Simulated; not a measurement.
Geometry relaxation, with input and output: SrTiO₃ (part 2 of 2)

SrTiO₃ (I4/mcm, 10 atoms in the cell); DFT PBEsol, scalar-relativistic, plane waves, PAW, no spin polarisation; cutoff 420 eV, 8×8×8 k-mesh, Gaussian smearing of 0.02 eV. The structure derives from an entry of the Crystallography Open Database. It belongs to a series of runs on one base structure; here: volume × 0.91, shape and atoms relaxed.

Geometry of the input (Å; fractional positions):
```
-2.6536  2.6536  3.7978
2.6536  -2.6536  3.7978
2.6536  2.6536  -3.7978
Sr 0.7500  0.2500  0.5000
Sr 0.2500  0.7500  0.5000
Ti 0.0000  0.0000  0.0000
Ti 0.5000  0.5000  0.0000
O  0.2500  0.2500  0.0000
O  0.7500  0.7500  0.0000
O  0.7178  0.2178  0.9355
O  0.2178  0.2822  0.5000
O  0.2822  0.7822  0.0645
O  0.7822  0.7178  0.5000
```

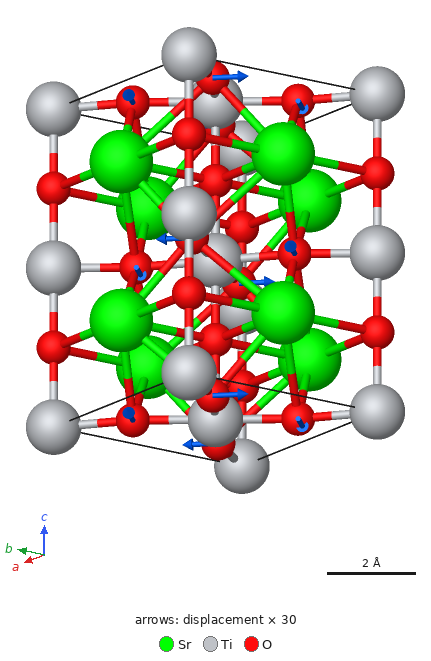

**Figure 1.** The starting structure with the displacements (without the part carried along by the change of the cell) as blue arrows, magnified 30 times (ball-and-stick view of the cell 2 times as large as that of the calculation, set on its symmetry axes, seen at an oblique angle). Over 4 geometry steps the energy falls by 2.4 meV per cell of the calculation. Largest force component: 0.027 eV/Å at the start, 0.00033 eV/Å at the end. Pressure: 21.18 GPa at the start and 20.95 GPa at the end. The line search rejected the trial step at point 3 (counted from 0) and went back. The largest moves relative to the cell, 0.028 Å, are those of O7, O8, O9 and O10. Sr and Ti stay in place. The drawn cell changes at constant volume: a = b 5.307 → 5.301 Å (−0.1 %), c 7.596 → 7.614 Å (+0.2 %). Among the contacts that change: Sr1–O10 2.845 → 2.867 Å, Ti3–O5 1.899 → 1.904 Å. The space group stays I4/mcm (No. 140). A last SCF at the same geometry on a re-selected plane-wave basis shifts the energy by +0.0 meV per cell of the calculation. (Atoms are counted from 1 in the order of the input.)

```
basis re-selected at this cell: Δ(F+E_penalty+E_count) = +9.323e-6 eV, ΔP = -0.000 GPa vs the last step (what re-selecting the basis moved, of the pressure what is left beyond the Pulay correction that the steps carried, after the strain that the cell walked since its last selection, with what the two solves' SCF thresholds leave and, on support functions, any second-order correction that the steps lacked; it is no measure of the basis error at this ecutwfc). This SCF's stress stands 1.96e-2 GPa from its target on what of the cell is left free (relax.cell.stress_tol is 1.00e-1 GPa) and its largest allowed force component is 3.28e-4 eV/Å (relax.f_tol is 1.00e-2 eV/Å): within both
SCF converged after 8 iterations
Free energy (F): -15313.862925 eV
Harris-Foulkes:  -15313.862925 eV  (|F-HF|=0.00e0)
Internal energy: -15313.862925 eV  (E = F + TS)
E sigma→0 (E₀):  -15313.862925 eV
Fermi energy:    12.322566 eV
--- Per-component energies (eV) ---
  E_band       = -290.636910
  E_kinetic    = 2116.726072
  E_local      = -4448.828278  (includes V_loc(G=0)·N_el)
  E_nonlocal   = 705.471612
  E_hartree    = 1558.324154
  E_xc         = -988.726981
  E_vxc        = -1146.996694  (∫ρ·V_xc dr)
  E_paw        = -8245.572732  (= ΣΔE_a)
  E_vpaw       = -633.673126  (= ΣTr[D̂ρ^β])
  E_aug_tail   = 0.015197  (compensation charges beyond the density's cutoff)
  E_ewald      = -6012.031160
  E_core_change = 0.759191  (= ΣΔE_core)
  E_smearing   = -0.000000  (= −TS)
  E_closure    = 0.000000  (closes the sum)
  Σ components = -15313.862925   (vs F -15313.862925, Δ=0.00e0)
--- Forces (eV/Å), atoms counted from 1 ---
  atom   1  Sr    -0.00000000    -0.00000000     0.00000000
  atom   2  Sr     0.00000000     0.00000000     0.00000000
  atom   3  Ti    -0.00000000     0.00000000     0.00000000
  atom   4  Ti    -0.00000000    -0.00000000    -0.00000000
  atom   5  O      0.00000000     0.00000000     0.00000000
  atom   6  O      0.00000000     0.00000000     0.00000000
  atom   7  O      0.00032815     0.00032815     0.00000000
  atom   8  O     -0.00032815     0.00032815     0.00000000
  atom   9  O     -0.00032815    -0.00032815     0.00000000
  atom  10  O      0.00032815    -0.00032815     0.00000000
  max |Σ_I F_I| component: 2.17e-18 eV/Å
--- Stress (GPa, compression-positive) ---
       20.936460       0.000000       0.000000
        0.000000      20.936460       0.000000
        0.000000       0.000000      20.965923
  P = ⅓ Tr σ = 20.9463 GPa (209.463 kbar)
--- Band table (eV; the first three rows and the last of 59) ---
  k-point 0: bands = ["-44.3762", "-44.3687", "-20.9395", "-20.9395", "-20.9282", "-20.8334", "-20.8303", "-20.8303", "-20.6673", "-20.5525", "-6.3084", "-5.5742", "-5.2838", "-4.7743", "-4.7743", "-4.7277", "-3.2243", "-3.2243", "-2.7968", "-2.7877", "-2.6513", "-2.6513", "6.5740", "6.8106", "6.8877", "7.3858", "7.4923", "7.4923", "8.5264", "8.5624", "8.5624", "9.9219", "10.0369", "10.0369", "10.8447", "11.0688", "11.0688", "11.0713", "11.1458", "11.1458", "13.4508", "13.4508", "13.5052", "15.8789", "16.4003", "16.4003", "16.4696", "16.7432", "17.0997", "17.6520"]
  k-point 1: bands = ["-44.3758", "-44.3691", "-20.9411", "-20.9293", "-20.9223", "-20.8727", "-20.8326", "-20.8295", "-20.6351", "-20.5575", "-6.3239", "-5.5553", "-5.2780", "-4.9193", "-4.8513", "-4.8466", "-3.1404", "-3.0511", "-2.7765", "-2.6664", "-2.6481", "-2.5397", "6.6196", "6.8558", "7.1481", "7.3083", "7.4596", "7.5546", "8.3030", "8.4917", "8.5389", "9.6926", "9.7799", "9.8278", "10.5319", "10.8673", "10.9478", "10.9554", "10.9604", "11.1826", "13.4647", "13.8264", "13.9003", "15.9672", "16.2459", "16.3656", "16.5782", "16.9196", "17.3213", "17.9420"]
  k-point 2: bands = ["-44.3748", "-44.3700", "-20.9543", "-20.9386", "-20.9319", "-20.8804", "-20.8306", "-20.8276", "-20.5840", "-20.5697", "-6.4326", "-5.4869", "-5.2524", "-5.2200", "-5.0807", "-4.9453", "-2.9286", "-2.7490", "-2.6990", "-2.6350", "-2.3853", "-2.2920", "6.5956", "6.8467", "6.8612", "7.5216", "7.7314", "7.8248", "8.0445", "8.3997", "8.5132", "9.2505", "9.3013", "9.3848", "9.6446", "10.4902", "10.6023", "10.7773", "10.7903", "11.1942", "13.5065", "14.6081", "14.6859", "15.7940", "15.9446", "16.2810", "16.6209", "17.6616", "18.0803", "18.7085"]
  k-point 58: bands = ["-44.3741", "-44.3707", "-21.0254", "-20.9460", "-20.9460", "-20.8254", "-20.8254", "-20.8225", "-20.5860", "-20.5343", "-6.7523", "-5.6332", "-5.2703", "-5.2703", "-5.2388", "-4.7541", "-2.7079", "-2.7079", "-2.6056", "-2.2966", "-2.2966", "-1.8609", "6.1464", "6.6485", "6.7523", "6.8067", "8.0486", "8.0486", "8.3275", "8.3275", "8.6929", "8.8323", "8.8323", "9.1777", "9.6786", "9.7958", "9.7958", "10.7645", "10.7645", "11.1491", "13.6785", "15.4208", "15.4208", "15.7343", "15.8066", "15.8066", "16.9069", "17.4843", "18.7251", "18.9434"]
--- Relaxed structure (5 steps of the walk, 4 accepted, 1 SCFs on fresh bases) ---
  F+E_penalty+E_count = -15313.86292546 eV   max|allowed force component| = 3.281e-4 eV/Å   (the final SCF, on the basis selected at the relaxed cell)
  cell:  # Å, volume = 106.9720 Å³
    - [-2.6503367360867642, 2.6503367360867642, 3.8072203961683666]
    - [2.6503367360867642, -2.6503367360867642, 3.8072203961683666]
    - [2.6503367360867642, 2.6503367360867642, -3.8072203961683666]
  atoms:
    - { symbol: Sr, position: [0.7499999999999999, 0.24999999999999997, 0.49999999999999994] }
    - { symbol: Sr, position: [0.24999999999999997, 0.7499999999999999, 0.49999999999999994] }
    - { symbol: Ti, position: [1.9611655367234426e-19, -1.8585969045840773e-34, 1.9611655367234397e-19] }
    - { symbol: Ti, position: [0.49999999999999994, 0.49999999999999994, 1.961165536723457e-19] }
    - { symbol: O, position: [0.24999999999999997, 0.24999999999999997, 1.9611655367234496e-19] }
    - { symbol: O, position: [0.75, 0.75, 1.9611655367234679e-19] }
    - { symbol: O, position: [0.7140332295842268, 0.2140332295842268, 0.9280664591684535] }
    - { symbol: O, position: [0.21403322958422688, 0.2859667704157731, 0.4999999999999999] }
    - { symbol: O, position: [0.2859667704157732, 0.7859667704157729, 0.07193354083154624] }
    - { symbol: O, position: [0.7859667704157729, 0.7140332295842269, 0.4999999999999999] }
```

**Trajectory as extended XYZ (Å, eV, eV/Å), 6 frames, from step=1 to step=6**
```
10
Lattice="-2.6536 2.6536 3.7978 2.6536 -2.6536 3.7978 2.6536 2.6536 -3.7978" Properties=species:S:1:pos:R:3:forces:R:3 step=1 energy=-15313.86049 pressure_GPa=21.18
Sr    0.0000    2.6536    1.8989    0.0000   0.0000   0.0000
Sr    2.6536    0.0000    1.8989    0.0000   0.0000   0.0000
Ti    0.0000    0.0000    0.0000    0.0000   0.0000   0.0000
Ti    0.0000    0.0000    3.7978    0.0000   0.0000   0.0000
O     0.0000    0.0000    1.8989    0.0000   0.0000   0.0000
O     0.0000    0.0000    5.6967    0.0000   0.0000   0.0000
O     1.1557    3.8093    0.0000   -0.0274  -0.0274   0.0000
O     1.4979    1.1557    0.0000    0.0274  -0.0274   0.0000
O     1.4979   -1.1557    3.7978    0.0274   0.0274   0.0000
O     1.1557    1.4979    3.7978   -0.0274   0.0274   0.0000
10
Lattice="-2.6530 2.6530 3.7997 2.6530 -2.6530 3.7997 2.6530 2.6530 -3.7997" Properties=species:S:1:pos:R:3:forces:R:3 step=2 energy=-15313.86132 pressure_GPa=21.14
Sr    0.0000    2.6530    1.8998    0.0000   0.0000   0.0000
Sr    2.6530    0.0000    1.8998    0.0000   0.0000   0.0000
Ti    0.0000    0.0000    0.0000    0.0000   0.0000   0.0000
Ti    0.0000    0.0000    3.7997    0.0000   0.0000   0.0000
O     0.0000    0.0000    1.8998    0.0000   0.0000   0.0000
O     0.0000    0.0000    5.6995    0.0000   0.0000   0.0000
O     1.1516    3.8046    0.0000   -0.0229  -0.0229   0.0000
O     1.5013    1.1516    0.0000    0.0229  -0.0229   0.0000
O     1.5013   -1.1516    3.7997    0.0229   0.0229   0.0000
O     1.1516    1.5013    3.7997   -0.0229   0.0229   0.0000
10
Lattice="-2.6509 2.6509 3.8055 2.6509 -2.6509 3.8055 2.6509 2.6509 -3.8055" Properties=species:S:1:pos:R:3:forces:R:3 step=3 energy=-15313.86275 pressure_GPa=20.91
Sr    0.0000    2.6509    1.9028    0.0000   0.0000   0.0000
Sr    2.6509    0.0000    1.9028    0.0000   0.0000   0.0000
Ti    0.0000    0.0000    0.0000    0.0000   0.0000   0.0000
Ti    0.0000    0.0000    3.8055    0.0000   0.0000   0.0000
O     0.0000    0.0000    1.9028    0.0000   0.0000   0.0000
O     0.0000    0.0000    5.7083    0.0000   0.0000   0.0000
O     1.1318    3.7827    0.0000    0.0096   0.0096   0.0000
O     1.5192    1.1318    0.0000   -0.0096   0.0096   0.0000
O     1.5192   -1.1318    3.8055   -0.0096  -0.0096   0.0000
O     1.1318    1.5192    3.8055    0.0096  -0.0096   0.0000
10
Lattice="-2.6460 2.6460 3.8197 2.6460 -2.6460 3.8197 2.6460 2.6460 -3.8197" Properties=species:S:1:pos:R:3:forces:R:3 step=4 energy=-15313.86115 pressure_GPa=20.91 accepted=F
Sr    0.0000    2.6460    1.9099    0.0000   0.0000   0.0000
Sr    2.6460    0.0000    1.9099    0.0000   0.0000   0.0000
Ti    0.0000    0.0000    0.0000    0.0000   0.0000   0.0000
Ti    0.0000    0.0000    3.8197    0.0000   0.0000   0.0000
O     0.0000    0.0000    1.9099    0.0000   0.0000   0.0000
O     0.0000    0.0000    5.7296    0.0000   0.0000   0.0000
O     1.1311    3.7771    0.0000   -0.0127  -0.0127   0.0000
O     1.5149    1.1311    0.0000    0.0127  -0.0127   0.0000
O     1.5149   -1.1311    3.8197    0.0127   0.0127   0.0000
O     1.1311    1.5149    3.8197   -0.0127   0.0127   0.0000
10
Lattice="-2.6503 2.6503 3.8072 2.6503 -2.6503 3.8072 2.6503 2.6503 -3.8072" Properties=species:S:1:pos:R:3:forces:R:3 step=5 energy=-15313.86293 pressure_GPa=20.95
Sr    0.0000    2.6503    1.9036    0.0000   0.0000   0.0000
Sr    2.6503    0.0000    1.9036    0.0000   0.0000   0.0000
Ti    0.0000    0.0000    0.0000    0.0000   0.0000   0.0000
Ti    0.0000    0.0000    3.8072    0.0000   0.0000   0.0000
O     0.0000    0.0000    1.9036    0.0000   0.0000   0.0000
O     0.0000    0.0000    5.7108    0.0000   0.0000   0.0000
O     1.1345    3.7849    0.0000    0.0003   0.0003   0.0000
O     1.5158    1.1345    0.0000   -0.0003   0.0003   0.0000
O     1.5158   -1.1345    3.8072   -0.0003  -0.0003   0.0000
O     1.1345    1.5158    3.8072    0.0003  -0.0003   0.0000
10
Lattice="-2.6503 2.6503 3.8072 2.6503 -2.6503 3.8072 2.6503 2.6503 -3.8072" Properties=species:S:1:pos:R:3:forces:R:3 step=6 energy=-15313.86292 pressure_GPa=20.95
Sr    0.0000    2.6503    1.9036    0.0000   0.0000   0.0000
Sr    2.6503    0.0000    1.9036    0.0000   0.0000   0.0000
Ti    0.0000    0.0000    0.0000    0.0000   0.0000   0.0000
Ti    0.0000    0.0000    3.8072    0.0000   0.0000   0.0000
O     0.0000    0.0000    1.9036    0.0000   0.0000   0.0000
O     0.0000    0.0000    5.7108    0.0000   0.0000   0.0000
O     1.1345    3.7849    0.0000    0.0003   0.0003   0.0000
O     1.5158    1.1345    0.0000   -0.0003   0.0003   0.0000
O     1.5158   -1.1345    3.8072   -0.0003  -0.0003   0.0000
O     1.1345    1.5158    3.8072    0.0003  -0.0003   0.0000
```

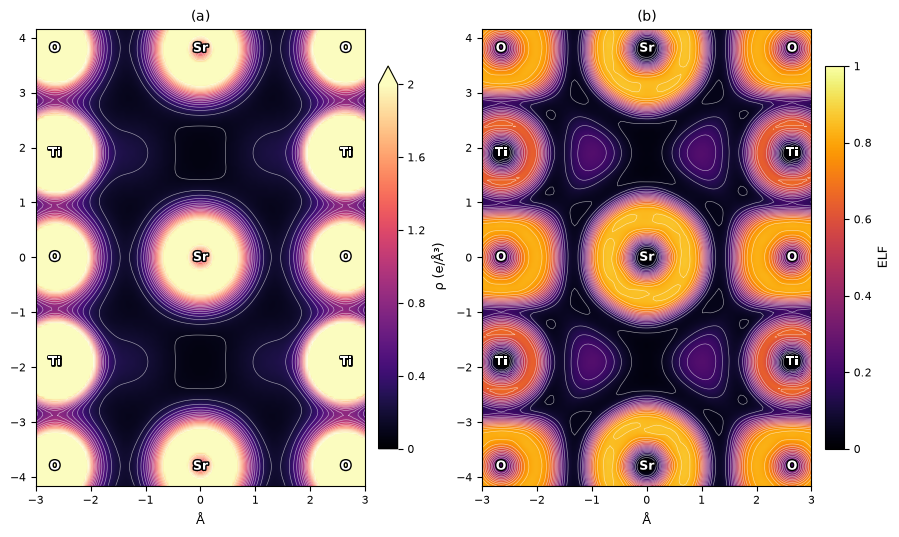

**Figure 2.** (a) valence charge density (pseudo); (b) electron localisation function on the (010) plane of the conventional cell. The section cuts through Sr, Ti and O sites. Ti–O (1.90 Å): ρ is about 0.8 e/Å³ halfway; the ELF is about 0.20 at the midpoint. Away from the nuclei the density in this plane falls to 0.06 e/Å³ at its lowest. The strong features right at Sr and Ti lie inside the PAW spheres (semicore, d or f shells) and say nothing about bonding. In a PAW calculation such maps are meaningful between the atoms, not at the nuclei.

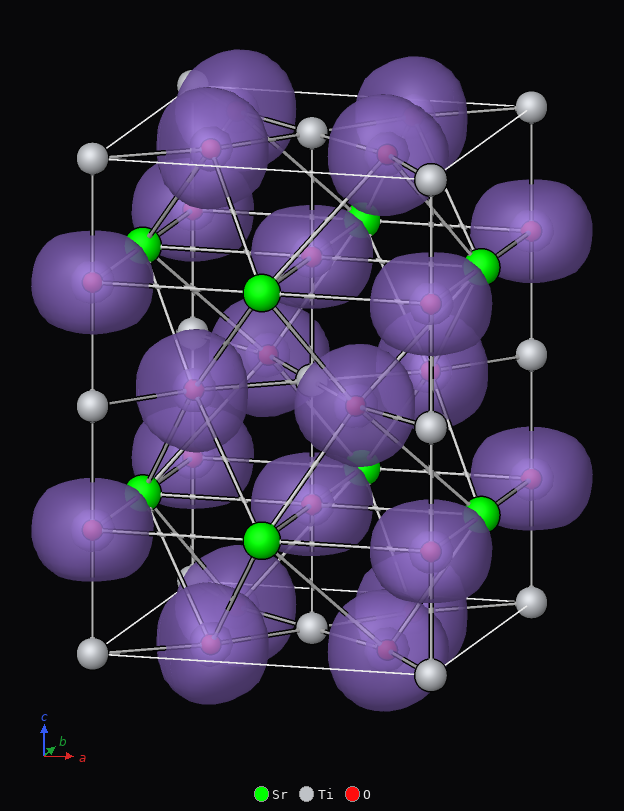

**Figure 3.** Isosurface of the ELF at 0.65 (purple), seen slightly off an axis. Only the valence region is drawn (cores and ρ < 0.01 e/Å³ removed). Sticks mark near contacts. The outline is the cell set on symmetry axes. Along the contacts the grid gives the following. Ti–O (1.89 Å): the ELF is about 0.20 at the midpoint.

Run time: the PBEsol fixed-volume relaxation behind this (10 atoms in its input) took 72 s of wall time on 2 threads of Arm Neoverse V1, with a peak memory of 0.56 GiB. The command was `dft run input.yaml --threads 2 --pin off --max-ram 5120MiB --backend cpu --events-out ev --progress --plain --runs-dir out`. The host was shared, and the program was a development build.
